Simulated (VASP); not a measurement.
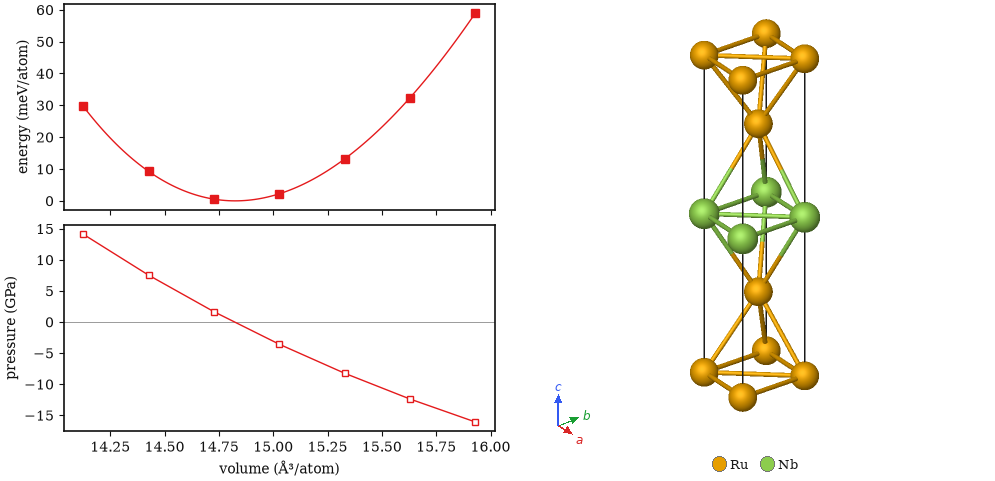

The figure shows the energy and pressure against volume for NbRu₃, space group P-6m2 (No. 187). The conventional cell is drawn beside the plot.

Cell as given: a = 2.775 Å, b = 2.775 Å, c = 9.013 Å, α = 90.00°, β = 90.00°, γ = 120.00°; 4 atoms.

Calculation (VASP 6.6.1): plane-wave DFT, no spin polarisation; energies at scaled volumes of the given cell, shape and fractions fixed, counted from the fit's minimum, third-order Birch-Murnaghan fit. Level: PBE.

- k mesh: 11×11×3
- occupations: Fermi–Dirac
- smearing width: 0.05 eV
- potentials: VASP PAW PBE potentials, recommended
- wave cutoff: 520 eV

Question: Give the fitted equation-of-state parameters.

Answer: A third-order Birch–Murnaghan fit gives V0 = 14.82 Å³/atom, B0 = 263 GPa and B′ = 4.7.

Question: Read off the course of the pressure.

Answer: It falls from 14.10 GPa at volume 14.13 Å³/atom to −16.07 GPa at 15.93 Å³/atom, and changes sign near 14.82 Å³/atom.

Caveats: the atomic fractions, and in a volume scan the shape, are frozen while scaling, which makes layered, chain and framework solids too stiff.

Wall time of the runs with 4 atoms in the input: PBE single point, 66 s; PBE equation of state (7 runs), 47 s to 7.2 min each. They ran on one MPI rank of AMD EPYC 9R45 (Zen 5). Launch command: `mpirun -np 1 vasp_std > vasp.out`. This isn't a like-for-like benchmark. The hosts were shared, so the times are rough.
